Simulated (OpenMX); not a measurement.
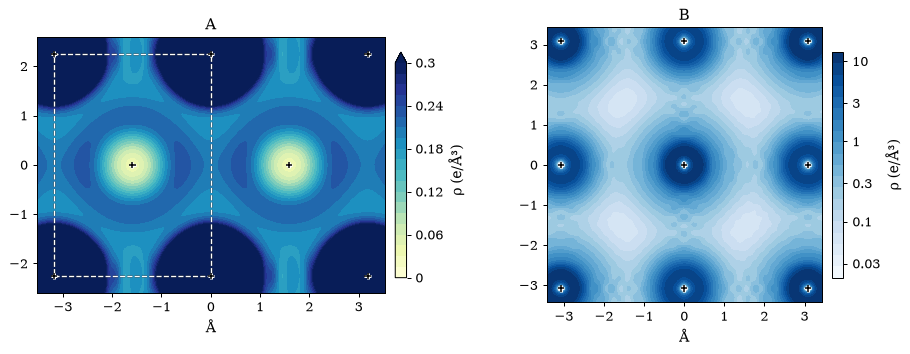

The valence pseudo-density of 2 systems, each on a plane through atoms (crosses mark nuclei in the plane).

These are results of OpenMX 3.8.5, Kohn-Sham DFT of a periodic cell, PBE with D4, OpenMX 2013 PBE set, not measurements.

System 1: InTe, the (001) plane of the conventional cell. Space group Fm-3m.

```xyz
8
Lattice="6.1600 0.0000 0.0000 0.0000 6.1600 0.0000 0.0000 0.0000 6.1600" Properties=species:S:1:pos:R:3 pbc="T T T"
Te    3.0800    0.0000    0.0000
Te    0.0000    3.0800    0.0000
Te    0.0000    0.0000    3.0800
Te    3.0800    3.0800    3.0800
In    0.0000    0.0000    0.0000
In    0.0000    3.0800    3.0800
In    3.0800    0.0000    3.0800
In    3.0800    3.0800    0.0000
```

System 2: TiAl, the (101) plane of the conventional cell. Space group Pm-3m; a cell that goes back to a database of computed crystals (as listed there, or changed since), not necessarily the ambient phase.

```xyz
2
Lattice="3.1791 0.0000 0.0000 0.0000 3.1791 0.0000 0.0000 0.0000 3.1791" Properties=species:S:1:pos:R:3 pbc="T T T"
Ti    0.0000    0.0000    0.0000
Al    1.5895    1.5895    1.5895
```

**Which map belongs to which system?**

Panel A is system 2, TiAl: the plane holds Ti and Al. Ti–Al (2.75 Å): the density is about 0.2 e/Å³ at the midpoint. Panel B is system 1, InTe: the plane holds Te and In. In–Te (3.08 Å): the density is about 0.18 e/Å³ at the midpoint.

Cost: of two timed runs behind this (inputs of 2 to 8 atoms), the shorter took 5.1 min of wall time and the longer 8.3 min, on one thread of Arm Neoverse N1 or Arm Neoverse V1. The hosts were shared, so the times are rough.
